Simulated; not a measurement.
A periodic structure is given below.

```cif
data_structure
_symmetry_space_group_name_H-M 'P 1'
_symmetry_Int_Tables_number 1
_cell_length_a 4.2493
_cell_length_b 4.6649
_cell_length_c 15.5143
_cell_angle_alpha 90.000
_cell_angle_beta 90.000
_cell_angle_gamma 90.000
_cell_volume 307.54
loop_
_atom_site_label
_atom_site_type_symbol
_atom_site_fract_x
_atom_site_fract_y
_atom_site_fract_z
_atom_site_occupancy
Si1 Si 0.50000 0.25000 0.93701 1
Si2 Si 0.00000 0.75000 0.69007 1
Si3 Si 0.00000 0.25000 0.80993 1
Si4 Si 0.50000 0.75000 0.56299 1
O1 O 0.73777 0.41728 0.87050 1
O2 O 0.73777 0.58272 0.62950 1
O3 O 0.26223 0.91728 0.62950 1
O4 O 0.75000 0.07147 0.00000 1
O5 O 0.84279 0.00000 0.75000 1
O6 O 0.15721 0.50000 0.75000 1
O7 O 0.25000 0.42853 0.00000 1
O8 O 0.26223 0.08272 0.87050 1
Si5 Si 0.00000 0.75000 0.43701 1
Si6 Si 0.50000 0.25000 0.19007 1
Si7 Si 0.50000 0.75000 0.30993 1
Si8 Si 0.00000 0.25000 0.06299 1
O9 O 0.23777 0.91728 0.37050 1
O10 O 0.23777 0.08272 0.12950 1
O11 O 0.76223 0.41728 0.12950 1
O12 O 0.25000 0.57147 0.50000 1
O13 O 0.34279 0.50000 0.25000 1
O14 O 0.65721 0.00000 0.25000 1
O15 O 0.75000 0.92853 0.50000 1
O16 O 0.76223 0.58272 0.37050 1
```

### Interpret the file: composition, symmetry and coordination.

Composition: SiO2. Symmetry: I2_12_12_1 (No. 24), body-centred orthorhombic lattice. The cell holds 24 atoms (8 Si, 16 O), Z = 8. Si bonds to four O in a distorted tetrahedral arrangement at 1.63 to 1.67 Å. O is coordinated by two Si in a bent arrangement at 1.63 to 1.67 Å. The bonds build a three-dimensional framework.

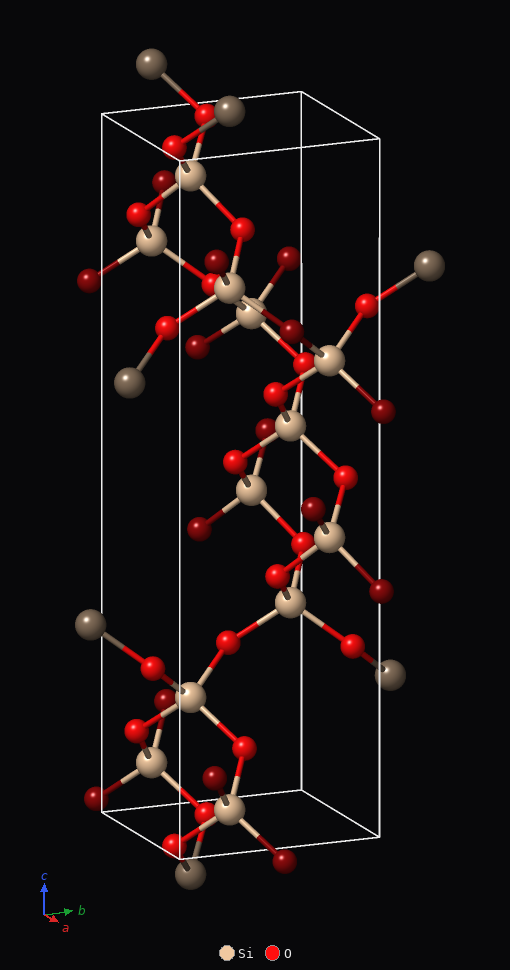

We look at a ball-and-stick model of the crystal slightly off an axis. The parallelepiped is the conventional unit cell. Bonded neighbours in the next cells are drawn too, in fainter colours. Colours: silicon light orange, oxygen red.

The initial geometry was a structure listed in the Materials Project. Earlier steps of the study, as a rule a relaxation of our own, may have changed the cell and positions, so they can lie some per cent off the listed ones. A calculation with the program used it as input.

At this level of theory the run's own cell isn't at rest (stretched, at -6 GPa), so its distances can differ from those at equilibrium, the more so the softer the solid.

Run time: the r2SCAN single point behind this (12 atoms in its input) took 16 s of wall time on 2 threads of Intel Xeon 6975P-C (Granite Rapids), with a peak memory of 0.79 GiB. Launch command: `dft run input.yaml --threads 2 --pin off --max-ram 5120MiB --backend cpu --events-out ev --progress --plain --runs-dir out`. The host was shared with other jobs. The program was a development build.
